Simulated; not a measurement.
Run report: Si₁₂HO₂₄ (charge +1), geometry relaxation (part 1 of 3)

System: Si₁₂HO₂₄ (defect cell, 37 atoms in the cell, total charge +1).
Method: DFT PBEsol, scalar-relativistic, plane waves, PAW, PAW set soft_1, no spin polarisation.

The structure derives from an entry of the Crystallography Open Database. It belongs to a series of runs on one base structure; here: end point A relaxed.

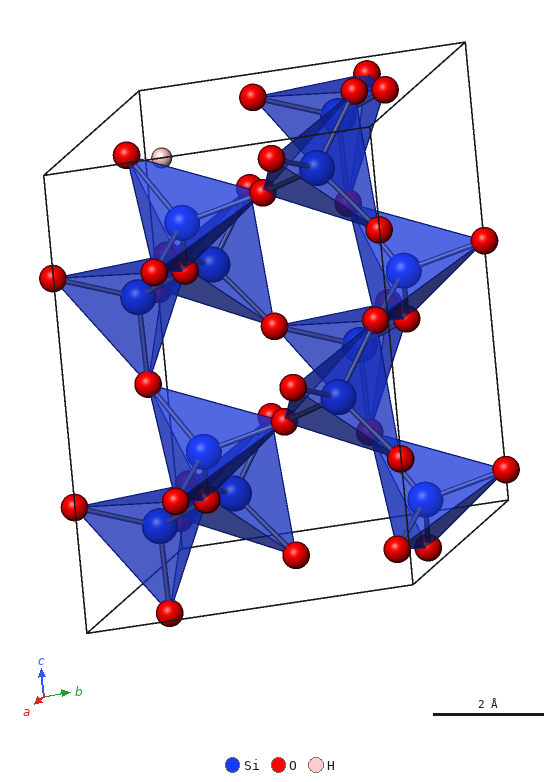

The starting structure (polyhedral view of the cell of the calculation, seen slightly off an axis; polyhedra are completed across the faces of the cell). An atom can appear more than once, as a periodic image.

## Input
```yaml
crystal:
  lattice:
    - [-2.4605, 4.261711, 5.4163]
    - [4.921, 0.0, 5.4163]
    - [4.921, 8.523422, 0.0]
  atoms:
    - { symbol: Si, position: [0.1817667, 0.6515667, 0.9091167] }
    - { symbol: Si, position: [0.3182333, 0.8484333, 0.0757833] }
    - { symbol: Si, position: [0.25, 0.25, 0.1401] }
    - { symbol: O, position: [0.2831667, 0.4307668, 0.9921666] }
    - { symbol: O, position: [0.2168332, 0.0692332, 0.0991334] }
    - { symbol: O, position: [0.7311834, 0.3160834, 0.2082083] }
    - { symbol: O, position: [0.4434499, 0.1759499, 0.204475] }
    - { symbol: O, position: [0.0565501, 0.3240501, 0.264175] }
    - { symbol: O, position: [0.7688166, 0.1839166, 0.9818417] }
    - { symbol: Si, position: [0.1817667, 0.6515667, 0.4091167] }
    - { symbol: Si, position: [0.3182333, 0.8484333, 0.5757833] }
    - { symbol: Si, position: [0.25, 0.25, 0.6401] }
    - { symbol: O, position: [0.2831667, 0.4307668, 0.4921666] }
    - { symbol: O, position: [0.2168333, 0.0692332, 0.5991334] }
    - { symbol: O, position: [0.7311834, 0.3160834, 0.7082083] }
    - { symbol: O, position: [0.4434499, 0.1759499, 0.704475] }
    - { symbol: O, position: [0.0565501, 0.3240501, 0.764175] }
    - { symbol: O, position: [0.7688166, 0.1839166, 0.4818417] }
    - { symbol: Si, position: [0.6817667, 0.1515667, 0.1591167] }
    - { symbol: Si, position: [0.8182333, 0.3484333, 0.3257833] }
    - { symbol: Si, position: [0.75, 0.75, 0.3901] }
    - { symbol: O, position: [0.7831668, 0.9307668, 0.2421666] }
    - { symbol: O, position: [0.7168332, 0.5692332, 0.3491334] }
    - { symbol: O, position: [0.2311834, 0.8160834, 0.4582083] }
    - { symbol: O, position: [0.9434499, 0.6759499, 0.454475] }
    - { symbol: O, position: [0.5565501, 0.8240501, 0.514175] }
    - { symbol: O, position: [0.2688166, 0.6839166, 0.2318417] }
    - { symbol: Si, position: [0.6817667, 0.1515667, 0.6591167] }
    - { symbol: Si, position: [0.8182333, 0.3484333, 0.8257833] }
    - { symbol: Si, position: [0.75, 0.75, 0.8901] }
    - { symbol: O, position: [0.7831668, 0.9307668, 0.7421666] }
    - { symbol: O, position: [0.7168332, 0.5692332, 0.8491334] }
    - { symbol: O, position: [0.2311834, 0.8160834, 0.9582083] }
    - { symbol: O, position: [0.9434499, 0.6759499, 0.954475] }
    - { symbol: O, position: [0.5565501, 0.8240501, 0.014175] }
    - { symbol: O, position: [0.2688166, 0.6839166, 0.7318417] }
    - { symbol: H, position: [0.2277728, 0.1203084, 0.8827164] }
total_charge: 1
basis:
  ecutwfc: 420.0
kpoints:
  mp_grid: { grid: [2, 2, 1] }
hamiltonian:
  xc: pbesol
  pseudopotentials: { kind: paw, paw: { folder: soft_1 } }
scf:
  occupations: { method: gaussian, width: 0.05 }
  lower_state_search: "off"
relax:
  f_tol: 0.03
  max_steps: 60
  adjacent_minimum: "off"
```

Machine: 2 threads of Arm Neoverse V1, 24 GiB of memory available, shared host.

Run as:
```bash
dft run input.yaml --threads 2 --pin off --max-ram 5120MiB --backend cpu --events-out ev --progress --plain --runs-dir out
```

## Output
```
Warning: [file] the record states the generating functional pbe (its physics header spells it `PBE`), which answers neither for hamiltonian.xc's functional nor for the pbesol family's — results may be inconsistent (PPs are generated against a specific XC)
Warning: [file] the record states the generating functional pbe (its physics header spells it `PBE`), which answers neither for hamiltonian.xc's functional nor for the pbesol family's — results may be inconsistent (PPs are generated against a specific XC)
Warning: [file] the record states the generating functional pbe (its physics header spells it `PBE`), which answers neither for hamiltonian.xc's functional nor for the pbesol family's — results may be inconsistent (PPs are generated against a specific XC)
Engine: dft, aarch64-unknown-linux-gnu
Pseudopotentials: kind: paw
Pseudopotential: Si, paw, valence charge 4, recommended cutoff 420 eV (normal), [file]
Pseudopotential: O, paw, valence charge 6, recommended cutoff 420 eV (normal), [file]
Pseudopotential: H, paw, valence charge 1, recommended cutoff 420 eV (normal), [file]
Functional definition: PBEsol
  exchange = pbesol_x
  correlation = pbesol_c
Crystal: 37 atoms, lattice volume = 454.360 Å³
Basis set: ecut = 420 eV, 8867 PW (Γ), exchange–correlation on 100×100×144 points (8 copies of the dense FFT grid, shifted against one another)
Bands: 133, of which v1, the nominal top of the filled ones, is band 96 counted from 1 (95 counted from 0)
Symmetry: 1 space group operations
Space group: P1 (ITA 1), of the structure as read, at distance tolerance 7.7e-5 Å
k-points: 4
Non-local potential: Si, projectors of the file, l = 0: 2, l = 1: 2, l = 2: 1
Non-local potential: O, projectors of the file, l = 0: 2, l = 1: 2, l = 2: 1
Non-local potential: H, projectors of the file, l = 0: 2, l = 1: 1
PAW form: soft (Blöchl's): semilocal exchange-correlation on the pseudo side does not see the compensation charge
PAW frozen core: Si, regenerated for the run's functional, and the local potential with it (the file was generated under x = pbe(κ = 0.804, μ = 0.2195149727645171), c = pbe(β = 0.06672455060314922))
PAW frozen core: O, regenerated for the run's functional, and the local potential with it (the file was generated under x = pbe(κ = 0.804, μ = 0.2195149727645171), c = pbe(β = 0.06672455060314922))
PAW one-centre angular grid: Si, 110 points (default); XC on 64 Gauss nodes
PAW one-centre angular grid: O, 110 points (default); XC on 64 Gauss nodes
PAW one-centre angular grid: H, 110 points (default); XC on 64 Gauss nodes
Initial density: superposition of atomic densities (chi_scale 0.1, normalization cell), built separately for each of the 2 bonded fragments (scf.initial_density.interfragment_charge_transfer: auto; true builds it for the cell as a whole; a typed value also counts as a typed key of the start: scf.initial_density.chi_scale says what that changes, if anything)
Initial wavefunctions: pseudopotential atomic-orbital guess
Functional: x = pbesol(κ = 0.804, μ = 0.12345679012345678), c = pbesol(β = 0.046)
SCF iter   1: F=—  HF=-20999.726426 eV  |F-HF|=—  |Δ(HF+E_count)|=         —  Δρ=1.37e-1  dr2=7.83e1  ethr=3.10e-3  ⟨swp⟩=6.0  Hψ=2517  notcnv=0  defer=43
preconditioner: auto → Resta (q_TF=auto, 2.363 Å⁻¹)  ε∞=2.8  [insulator: Δε(μ)=5.716 eV  Ē_g=18.087 eV  σ=0.050 eV  W_gap=1.00  n_scr=102 (ndim 8)  ℏωp=24.1 eV  f_vac=0.004  D(μ)=0.00/eV (n_scr^D=0)  ε∞_Penn≈2.8]
SCF iter   2: F=—  HF=-20977.420828 eV  |F-HF|=—  |Δ(HF+E_count)|=    2.23e1  Δρ=4.50e-2  dr2=4.19e0  ethr=3.10e-3  ⟨swp⟩=3.5  Hψ=1372  notcnv=0  defer=130
SCF iter   3: F=—  HF=-20976.813215 eV  |F-HF|=—  |Δ(HF+E_count)|=   6.08e-1  Δρ=2.19e-2  dr2=1.28e0  ethr=2.18e-3  ⟨swp⟩=2.0  Hψ=630  notcnv=0  defer=130
SCF iter   4: F=—  HF=-20976.721397 eV  |F-HF|=—  |Δ(HF+E_count)|=   9.18e-2  Δρ=2.01e-3  dr2=2.16e-2  ethr=6.66e-4  ⟨swp⟩=4.0  Hψ=812  notcnv=0  defer=130
SCF iter   5: F=—  HF=-20976.741151 eV  |F-HF|=—  |Δ(HF+E_count)|=   1.98e-2  Δρ=6.85e-4  dr2=1.72e-3  ethr=1.13e-5  ⟨swp⟩=2.0  Hψ=898  notcnv=0  defer=130
SCF iter   6: F=—  HF=-20976.741767 eV  |F-HF|=—  |Δ(HF+E_count)|=   6.16e-4  Δρ=1.52e-4  dr2=1.22e-4  ethr=8.96e-7  ⟨swp⟩=2.0  Hψ=680  notcnv=0  defer=130
SCF iter   7: F=—  HF=-20976.741879 eV  |F-HF|=—  |Δ(HF+E_count)|=   1.12e-4  Δρ=6.31e-5  dr2=1.31e-5  ethr=6.35e-8  ⟨swp⟩=2.0  Hψ=786  notcnv=0  defer=130
SCF iter   8: F=-20976.741888 eV  HF=-20976.741888 eV  |F-HF|=4.59e-7  |Δ(HF+E_count)|=   9.07e-6  Δρ=1.02e-5  dr2=3.92e-7  ethr=6.83e-9  ⟨swp⟩=4.0  Hψ=1604  notcnv=0
SCF 1 converged in 8 iterations: F = -20976.741888 eV  dr2 = 3.92e-7
  greatest PAW one-centre occupation: 0.863 electrons in one spin orbital (limit 2), on the O atom at site 16 (counted from 0), in its partial waves of l = 0
relax step   1: F+E_penalty+E_count = -20976.74188808 eV  Δ(F+E_penalty+E_count) = +0.000e0 eV  max|allowed force component| = 2.616e0 eV/Å  Δτ_max = 0.0000 Å  (8 SCF iters, dr2 threshold 2.25e-5 eV, accepted)
Initial density: handed on by an earlier stage of this run
Initial wavefunctions: those handed on with the density
iter 1 solved again at ethr=5.91e-5 eV; its pass at ethr=3.10e-3 eV (dr2=1.13e-1 eV) is discarded
SCF iter   1: F=—  HF=-20977.226823 eV  |F-HF|=—  |Δ(HF+E_count)|=         —  Δρ=5.75e-3  dr2=1.17e-1  ethr=5.91e-5  ⟨swp⟩=1.5  Hψ=1873  notcnv=0  defer=130
preconditioner: auto → Resta (q_TF=auto, 2.363 Å⁻¹)  ε∞=3.1  [insulator: Δε(μ)=2.011 eV  Ē_g=16.711 eV  σ=0.050 eV  W_gap=1.00  n_scr=102 (ndim 8)  ℏωp=24.1 eV  f_vac=0.107  D(μ)=0.00/eV (n_scr^D=0)  ε∞_Penn≈3.1]
SCF iter   2: F=—  HF=-20977.206456 eV  |F-HF|=—  |Δ(HF+E_count)|=   2.04e-2  Δρ=2.90e-3  dr2=2.32e-2  ethr=5.91e-5  ⟨swp⟩=2.0  Hψ=705  notcnv=0  defer=130
SCF iter   3: F=—  HF=-20977.203875 eV  |F-HF|=—  |Δ(HF+E_count)|=   2.58e-3  Δρ=1.22e-3  dr2=6.06e-3  ethr=1.21e-5  ⟨swp⟩=2.0  Hψ=822  notcnv=0  defer=130
SCF iter   4: F=—  HF=-20977.202925 eV  |F-HF|=—  |Δ(HF+E_count)|=   9.50e-4  Δρ=2.90e-4  dr2=3.26e-4  ethr=3.16e-6  ⟨swp⟩=2.0  Hψ=821  notcnv=0  defer=130
SCF iter   5: F=—  HF=-20977.202968 eV  |F-HF|=—  |Δ(HF+E_count)|=   4.33e-5  Δρ=1.63e-4  dr2=9.45e-5  ethr=5.21e-8  ⟨swp⟩=3.0  Hψ=2036  notcnv=0
SCF iter   6: F=-20977.202961 eV  HF=-20977.202957 eV  |F-HF|=4.18e-6  |Δ(HF+E_count)|=   1.10e-5  Δρ=3.99e-5  dr2=6.11e-6  ethr=4.92e-8  ⟨swp⟩=4.0  Hψ=1604  notcnv=0
SCF 2 converged in 6 iterations: F = -20977.202961 eV  dr2 = 6.11e-6
  greatest PAW one-centre occupation: 0.862 electrons in one spin orbital (limit 2), on the O atom at site 4 (counted from 0), in its partial waves of l = 0
relax step   2: F+E_penalty+E_count = -20977.20296101 eV  Δ(F+E_penalty+E_count) = -4.611e-1 eV  max|allowed force component| = 2.157e0 eV/Å  Δτ_max = 0.1709 Å  (6 SCF iters, dr2 threshold 1.00e-4 eV, accepted)
SCF iter   1: F=—  HF=-20977.914623 eV  |F-HF|=—  |Δ(HF+E_count)|=         —  Δρ=7.84e-3  dr2=2.31e-1  ethr=1.03e-3  ⟨swp⟩=4.8  Hψ=1282  notcnv=0  defer=130
preconditioner: auto → Resta (q_TF=auto, 2.363 Å⁻¹)  ε∞=3.1  [insulator: Δε(μ)=2.997 eV  Ē_g=16.661 eV  σ=0.050 eV  W_gap=1.00  n_scr=102 (ndim 8)  ℏωp=24.1 eV  f_vac=0.104  D(μ)=0.00/eV (n_scr^D=0)  ε∞_Penn≈3.1]
SCF iter   2: F=—  HF=-20977.866499 eV  |F-HF|=—  |Δ(HF+E_count)|=   4.81e-2  Δρ=3.94e-3  dr2=4.90e-2  ethr=1.21e-4  ⟨swp⟩=2.5  Hψ=850  notcnv=0  defer=130
SCF iter   3: F=—  HF=-20977.858919 eV  |F-HF|=—  |Δ(HF+E_count)|=   7.58e-3  Δρ=1.71e-3  dr2=1.12e-2  ethr=2.55e-5  ⟨swp⟩=2.0  Hψ=802  notcnv=0  defer=130
SCF iter   4: F=—  HF=-20977.856857 eV  |F-HF|=—  |Δ(HF+E_count)|=   2.06e-3  Δρ=4.31e-4  dr2=6.83e-4  ethr=5.82e-6  ⟨swp⟩=2.0  Hψ=854  notcnv=0  defer=130
[...]
  greatest PAW one-centre occupation: 0.860 electrons in one spin orbital (limit 2), on the O atom at site 8 (counted from 0), in its partial waves of l = 0
relax step   3: F+E_penalty+E_count = -20977.85691076 eV  Δ(F+E_penalty+E_count) = -6.539e-1 eV  max|allowed force component| = 2.067e0 eV/Å  Δτ_max = 0.1951 Å  (6 SCF iters, dr2 threshold 1.00e-4 eV, accepted)
preconditioner: auto → Resta (q_TF=auto, 2.363 Å⁻¹)  ε∞=3.1  [insulator: Δε(μ)=4.020 eV  Ē_g=16.642 eV  σ=0.050 eV  W_gap=1.00  n_scr=102 (ndim 8)  ℏωp=24.1 eV  f_vac=0.102  D(μ)=0.00/eV (n_scr^D=0)  ε∞_Penn≈3.1]
  greatest PAW one-centre occupation: 0.861 electrons in one spin orbital (limit 2), on the O atom at site 8 (counted from 0), in its partial waves of l = 0
relax step   4: F+E_penalty+E_count = -20978.32494843 eV  Δ(F+E_penalty+E_count) = -4.680e-1 eV  max|allowed force component| = 1.974e0 eV/Å  Δτ_max = 0.2000 Å  (6 SCF iters, dr2 threshold 1.00e-4 eV, accepted)
preconditioner: auto → Resta (q_TF=auto, 2.363 Å⁻¹)  ε∞=3.1  [insulator: Δε(μ)=4.946 eV  Ē_g=16.604 eV  σ=0.050 eV  W_gap=1.00  n_scr=102 (ndim 8)  ℏωp=24.1 eV  f_vac=0.101  D(μ)=0.00/eV (n_scr^D=0)  ε∞_Penn≈3.1]
relax step   5: F+E_penalty+E_count = -20978.85573706 eV  Δ(F+E_penalty+E_count) = -5.308e-1 eV  max|allowed force component| = 1.471e0 eV/Å  Δτ_max = 0.1952 Å  (5 SCF iters, dr2 threshold 1.00e-4 eV, accepted)
preconditioner: auto → Resta (q_TF=auto, 2.363 Å⁻¹)  ε∞=3.1  [insulator: Δε(μ)=5.337 eV  Ē_g=16.668 eV  σ=0.050 eV  W_gap=1.00  n_scr=102 (ndim 8)  ℏωp=24.1 eV  f_vac=0.104  D(μ)=0.00/eV (n_scr^D=0)  ε∞_Penn≈3.1]
  greatest PAW one-centre occupation: 0.861 electrons in one spin orbital (limit 2), on the O atom at site 32 (counted from 0), in its partial waves of l = 0
relax step   6: F+E_penalty+E_count = -20979.56702698 eV  Δ(F+E_penalty+E_count) = -7.113e-1 eV  max|allowed force component| = 7.701e-1 eV/Å  Δτ_max = 0.2000 Å  (6 SCF iters, dr2 threshold 1.00e-4 eV, accepted)
preconditioner: auto → Resta (q_TF=auto, 2.363 Å⁻¹)  ε∞=3.1  [insulator: Δε(μ)=5.386 eV  Ē_g=16.679 eV  σ=0.050 eV  W_gap=1.00  n_scr=102 (ndim 8)  ℏωp=24.1 eV  f_vac=0.106  D(μ)=0.00/eV (n_scr^D=0)  ε∞_Penn≈3.1]
  greatest PAW one-centre occupation: 0.861 electrons in one spin orbital (limit 2), on the O atom at site 3 (counted from 0), in its partial waves of l = 0
relax step   7: F+E_penalty+E_count = -20979.60447185 eV  Δ(F+E_penalty+E_count) = -3.744e-2 eV  max|allowed force component| = 1.374e0 eV/Å  Δτ_max = 0.1165 Å  (5 SCF iters, dr2 threshold 1.00e-4 eV, accepted)
preconditioner: auto → Resta (q_TF=auto, 2.363 Å⁻¹)  ε∞=3.1  [insulator: Δε(μ)=5.421 eV  Ē_g=16.697 eV  σ=0.050 eV  W_gap=1.00  n_scr=102 (ndim 8)  ℏωp=24.1 eV  f_vac=0.105  D(μ)=0.00/eV (n_scr^D=0)  ε∞_Penn≈3.1]
relax step   8: F+E_penalty+E_count = -20979.68250001 eV  Δ(F+E_penalty+E_count) = -7.803e-2 eV  max|allowed force component| = 4.078e-1 eV/Å  Δτ_max = 0.0486 Å  (5 SCF iters, dr2 threshold 1.00e-4 eV, accepted)
preconditioner: auto → Resta (q_TF=auto, 2.363 Å⁻¹)  ε∞=3.1  [insulator: Δε(μ)=5.489 eV  Ē_g=16.740 eV  σ=0.050 eV  W_gap=1.00  n_scr=102 (ndim 8)  ℏωp=24.1 eV  f_vac=0.108  D(μ)=0.00/eV (n_scr^D=0)  ε∞_Penn≈3.1]
relax step   9: F+E_penalty+E_count = -20979.67783893 eV  Δ(F+E_penalty+E_count) = +4.661e-3 eV  max|allowed force component| = 6.787e-1 eV/Å  Δτ_max = 0.2000 Å  (7 SCF iters, dr2 threshold 1.46e-5 eV, rejected (line search))
preconditioner: auto → Resta (q_TF=auto, 2.363 Å⁻¹)  ε∞=3.1  [insulator: Δε(μ)=5.469 eV  Ē_g=16.736 eV  σ=0.050 eV  W_gap=1.00  n_scr=102 (ndim 8)  ℏωp=24.1 eV  f_vac=0.106  D(μ)=0.00/eV (n_scr^D=0)  ε∞_Penn≈3.1]
relax step  10: F+E_penalty+E_count = -20979.77209503 eV  Δ(F+E_penalty+E_count) = -8.960e-2 eV  max|allowed force component| = 3.699e-1 eV/Å  Δτ_max = 0.1000 Å  (9 SCF iters, accepted)
preconditioner: auto → Resta (q_TF=auto, 2.363 Å⁻¹)  ε∞=3.1  [insulator: Δε(μ)=5.485 eV  Ē_g=16.765 eV  σ=0.050 eV  W_gap=1.00  n_scr=102 (ndim 8)  ℏωp=24.1 eV  f_vac=0.106  D(μ)=0.00/eV (n_scr^D=0)  ε∞_Penn≈3.1]
relax step  11: F+E_penalty+E_count = -20979.80862751 eV  Δ(F+E_penalty+E_count) = -3.653e-2 eV  max|allowed force component| = 9.926e-1 eV/Å  Δτ_max = 0.0975 Å  (6 SCF iters, dr2 threshold 1.20e-5 eV, accepted)
preconditioner: auto → Resta (q_TF=auto, 2.363 Å⁻¹)  ε∞=3.1  [insulator: Δε(μ)=5.487 eV  Ē_g=16.741 eV  σ=0.050 eV  W_gap=1.00  n_scr=102 (ndim 8)  ℏωp=24.1 eV  f_vac=0.102  D(μ)=0.00/eV (n_scr^D=0)  ε∞_Penn≈3.1]
  greatest PAW one-centre occupation: 0.860 electrons in one spin orbital (limit 2), on the O atom at site 24 (counted from 0), in its partial waves of l = 0
relax step  12: F+E_penalty+E_count = -20979.86052844 eV  Δ(F+E_penalty+E_count) = -5.190e-2 eV  max|allowed force component| = 2.141e-1 eV/Å  Δτ_max = 0.1500 Å  (6 SCF iters, dr2 threshold 1.00e-4 eV, accepted)
preconditioner: auto → Resta (q_TF=auto, 2.363 Å⁻¹)  ε∞=3.1  [insulator: Δε(μ)=5.462 eV  Ē_g=16.745 eV  σ=0.050 eV  W_gap=1.00  n_scr=102 (ndim 8)  ℏωp=24.1 eV  f_vac=0.102  D(μ)=0.00/eV (n_scr^D=0)  ε∞_Penn≈3.1]
relax step  13: F+E_penalty+E_count = -20979.85459319 eV  Δ(F+E_penalty+E_count) = +5.935e-3 eV  max|allowed force component| = 5.929e-1 eV/Å  Δτ_max = 0.0495 Å  (6 SCF iters, dr2 threshold 2.86e-6 eV, rejected (line search))
preconditioner: auto → Resta (q_TF=auto, 2.363 Å⁻¹)  ε∞=3.1  [insulator: Δε(μ)=5.450 eV  Ē_g=16.734 eV  σ=0.050 eV  W_gap=1.00  n_scr=102 (ndim 8)  ℏωp=24.1 eV  f_vac=0.101  D(μ)=0.00/eV (n_scr^D=0)  ε∞_Penn≈3.1]
relax step  14: F+E_penalty+E_count = -20979.86531913 eV  Δ(F+E_penalty+E_count) = -4.791e-3 eV  max|allowed force component| = 8.809e-2 eV/Å  Δτ_max = 0.0248 Å  (7 SCF iters, accepted)
preconditioner: auto → Resta (q_TF=auto, 2.363 Å⁻¹)  ε∞=3.1  [insulator: Δε(μ)=5.465 eV  Ē_g=16.737 eV  σ=0.050 eV  W_gap=1.00  n_scr=102 (ndim 8)  ℏωp=24.1 eV  f_vac=0.102  D(μ)=0.00/eV (n_scr^D=0)  ε∞_Penn≈3.1]
relax step  15: F+E_penalty+E_count = -20979.86658169 eV  Δ(F+E_penalty+E_count) = -1.263e-3 eV  max|allowed force component| = 1.417e-2 eV/Å  Δτ_max = 0.0193 Å  (7 SCF iters, accepted)
```

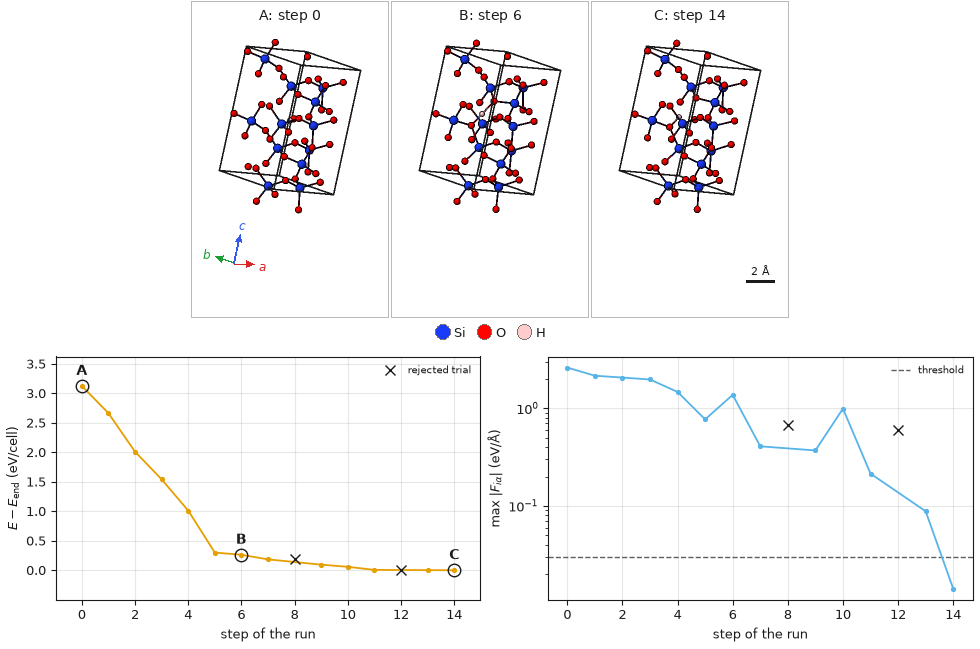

Frames of the relaxation (ball-and-stick view of the cell of the calculation (origin shifted), with bonded neighbours outside it, seen at an oblique angle) above the curves, on which the letters mark them (the first geometry is step 0 here and step 1 in the log).

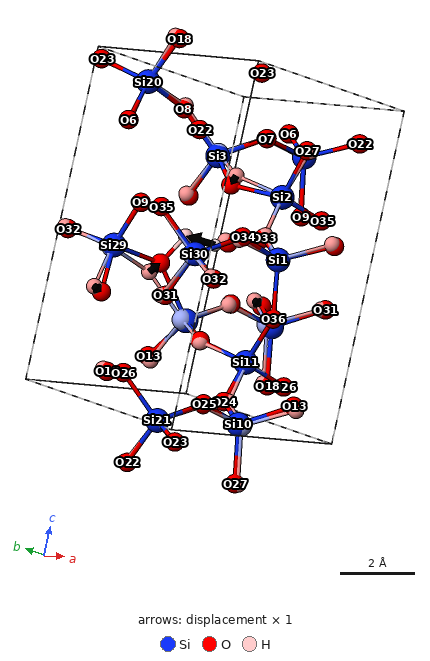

Start (faint) and end (solid) with the displacements as black arrows, at true length (ball-and-stick view of the cell of the calculation (origin shifted), with bonded neighbours outside it, seen at an oblique angle). The atom that moves furthest is H37 (0.84 Å). By element the largest moves are H 0.84 Å, O 0.39 Å, Si 0.16 Å. The cell stays as it was. Among the contacts that change: O17–H37 1.940 → 1.016 Å, O17–Si29 1.613 → 1.764 Å, Si2–O5 1.606 → 1.650 Å, O15–Si28 1.613 → 1.639 Å. New near contacts form: O17–H37 (1.94 → 1.02 Å). Among the angles that change: Si12–O17–Si29 144.2° → 131.4°, O16–Si12–O17 109.4° → 99.4°, Si2–O5–Si3 144.2° → 134.3°. Over 14 geometry steps the energy falls by 3.125 eV per cell of the calculation. Largest force component: 2.6 eV/Å at the start, 0.014 eV/Å at the end. The line search rejected the trial steps at points 8, 12 (counted from 0) and went back. (Atoms are counted from 1 in the order of the input.)

```
Free energy (F): -20979.866582 eV
Harris-Foulkes:  -20979.866582 eV  (|F-HF|=4.20e-9)
Internal energy: -20979.866582 eV  (E = F + TS)
E sigma→0 (E₀):  -20979.866582 eV
Fermi energy:    5.276109 eV
--- Per-component energies (eV) ---
  E_band       = -843.102196
  E_kinetic    = 4646.103886
  E_local      = -11588.550118  (includes V_loc(G=0)·N_el)
  E_nonlocal   = 1528.484355
  E_hartree    = 4214.803927
  E_xc         = -2379.676835
  E_vxc        = -2766.486930  (∫ρ·V_xc dr)
  E_paw        = -9766.834854  (= ΣΔE_a)
  E_vpaw       = -1092.280979  (= ΣTr[D̂ρ^β])
  E_aug_tail   = 0.019144  (compensation charges beyond the density's cutoff)
  E_ewald      = -7635.441724
  E_core_change = 1.225638  (= ΣΔE_core)
  E_smearing   = -0.000000  (= −TS)
  E_closure    = -0.000000  (closes the sum)
  E_deformation_potential = 11.919500  (in the stress; not in F)
  Σ components = -20979.866582   (vs F -20979.866582, Δ=0.00e0)
```
